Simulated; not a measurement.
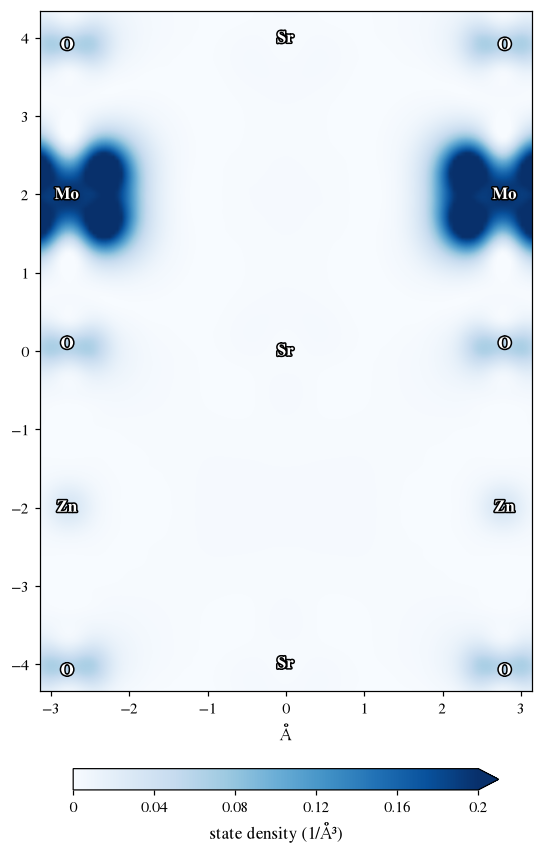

*Sr₂ZnMoO₆. Density of the Kohn–Sham states from +2.2 to +2.8 eV about the valence-band maximum (the bottom of the conduction band), scaled to one electron a cell: a map on the (100) plane of the conventional cell.*

Space group I4/m; the calculation finds a residual pressure of about 4 GPa at this fixed cell.

Level of theory: DFT PBE, scalar-relativistic, plane waves, PAW.

In a PAW calculation such maps are meaningful between the atoms, not at the nuclei.

```
CELL_PARAMETERS angstrom
5.58682 0.00000 0.00000
0.00000 5.58682 0.00000
0.00000 0.00000 7.98640
ATOMIC_POSITIONS crystal
Sr 0.00000 0.50000 0.25000
Sr 0.50000 0.00000 0.75000
Sr 0.50000 0.00000 0.25000
Sr 0.00000 0.50000 0.75000
Zn 0.00000 0.00000 0.00000
Zn 0.50000 0.50000 0.50000
Mo 0.50000 0.50000 0.00000
Mo 0.00000 0.00000 0.50000
O 0.00000 0.00000 0.26114
O 0.50000 0.50000 0.76114
O 0.50000 0.50000 0.23886
O 0.00000 0.00000 0.73886
O 0.22558 0.29333 0.00000
O 0.72558 0.79333 0.50000
O 0.70667 0.22558 0.00000
O 0.20667 0.72558 0.50000
O 0.77442 0.70667 0.00000
O 0.27442 0.20667 0.50000
O 0.29333 0.77442 0.00000
O 0.79333 0.27442 0.50000
```

Q: Which atoms and orbitals make up these states?

A: Projected on a minimal set of atomic orbitals (Löwdin), they are Mo 4d (60 %) and O 2p (35 %).
In space (atomic cells sized by Bader volumes) the density divides as Mo about 50 %, O about 45 %, Sr little and Zn little.
It nearly vanishes midway along the shortest Mo–O contact.
It nearly vanishes midway along the shortest O–Zn contact.
Little of the density lies between the atoms' surroundings.

Cost: of two timed runs behind this (inputs of 10 atoms), the shorter needed 3 s of wall time and the longer 29 s, on 2 threads of AMD EPYC 9R45 (Zen 5). Launch command: `dft run input.yaml --threads 2 --pin off --max-ram 4096MiB --backend cpu --events-out ev --progress --plain --runs-dir out`. The hosts were shared, so the times are rough. The program was a development build.
